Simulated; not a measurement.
System: SiNi, space group Pmmn (No. 59).

The given structure:
```yaml
crystal:
  lattice:
    - [3.02660, 0.00000, 0.00000]
    - [0.00000, 3.27350, 0.00000]
    - [0.00000, 0.00000, 4.69780]
  atoms:
    - { symbol: Si, position: [0.50000, 0.50000, 0.84230] }
    - { symbol: Si, position: [0.00000, 0.00000, 0.15770] }
    - { symbol: Ni, position: [0.50000, 0.50000, 0.34420] }
    - { symbol: Ni, position: [0.00000, 0.00000, 0.65580] }
```

Calculation: periodic Kohn-Sham DFT of a crystal at fixed atoms, scaled to the stated factor times the given cell; pressure positive in compression. Level: PBE, collinear spin. The state reached is without moments.

| setting | value |
| --- | --- |
| method | frozen-core PAW |
| relativity | scalar |
| k mesh | 11×10×7 |
| occupations | Fermi–Dirac |
| smearing width | 0.05 eV |
| wave cutoff | 420 eV |
| PAW set | soft_2 |

V(given) is 11.64 Å³/atom.

What does the calculation give for the pressure and largest field gradient Vzz against V/V(given)? The V/V(given) takes the values 0.96, 0.99, 1.02, 1.06.

The pressure falls from 9.5 GPa at V/V(given) 0.96 to −8.4 GPa at 1.06, and changes sign near 1.01. The largest field gradient Vzz rises from −3.457 1e21 V/m² at V/V(given) 0.96 to −3.284 1e21 V/m² at 1.06.

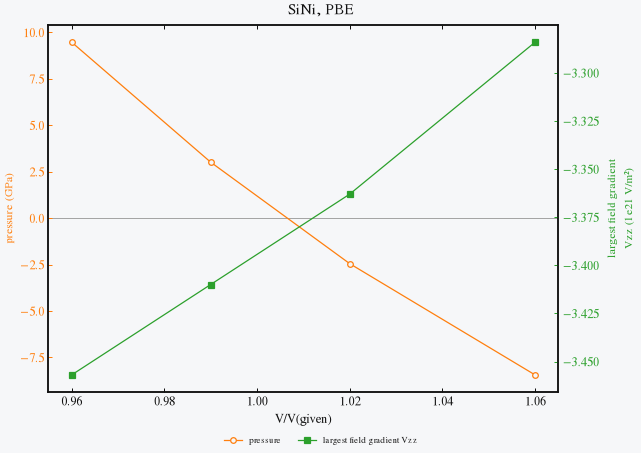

Note: no gap: field gradients move with the k mesh; the moment on Ni can depend on the start; the atomic fractions, and in a volume scan the shape, are frozen while scaling, which makes layered, chain and framework solids too stiff.

Cost: 4 timed runs behind this (inputs of 4 atoms) needed 16 to 20 s of wall time each, on one thread of Intel Xeon 6975P-C (Granite Rapids). Launch command: `dft run input.yaml --threads 1 --pin off --max-ram 6144MiB --backend cpu --events-out ev --progress --plain --runs-dir out`. The hosts were shared, so the times are rough. The program was a development build.
